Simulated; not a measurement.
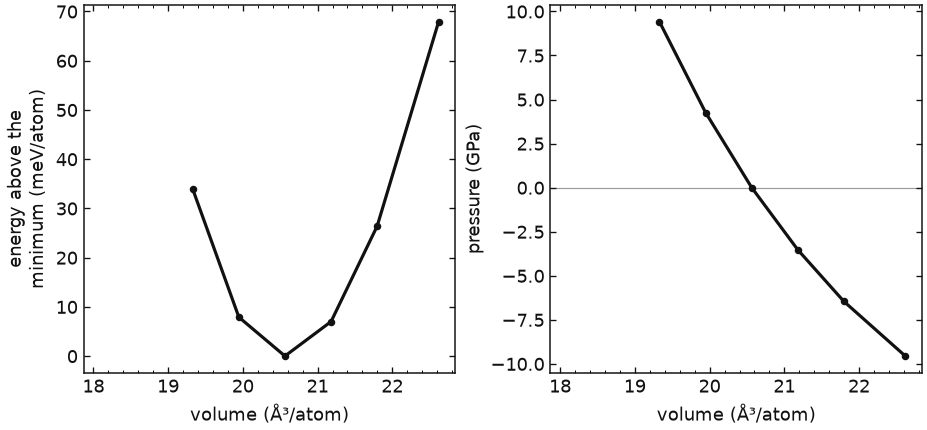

The figure shows the energy above the minimum and pressure against volume for RhPb, space group P6/mmm (No. 191).

Cell as given: a = 5.663 Å, b = 5.663 Å, c = 4.443 Å, α = 90.00°, β = 90.00°, γ = 120.00°; 6 atoms.

How it was computed, with an electronic-structure code: third-order Birch-Murnaghan fit to density functional energies at scaled volumes of the given relaxed cell, shape and atoms relaxed at each volume (as far as symmetry leaves them free); energies count from the fitted minimum; plane waves with PAW datasets, Γ-centred k mesh. Level: PBEsol, no spin polarisation.

```tsv
setting	value
wave cutoff	420 eV
k mesh	6×6×8
occupations	Gaussian
smearing width	0.1 eV
```

The points at volume 18.095 Å³/atom and 18.712 Å³/atom are left out of the plot. What values does the calculation give there?

```csv
volume (Å³/atom),energy above the minimum (meV/atom),pressure (GPa)
18.095,155.8,23.12
18.712,81.7,15.62
```

Wall time of the runs with 6 atoms in the input, where recorded: PBEsol fixed-volume relaxation (7 runs), 13 to 26 s each; PBEsol cell relaxation, 34 s. They ran on 2 threads of Arm Neoverse V2. This isn't a like-for-like benchmark. The hosts were shared with other jobs. The program was a development build.
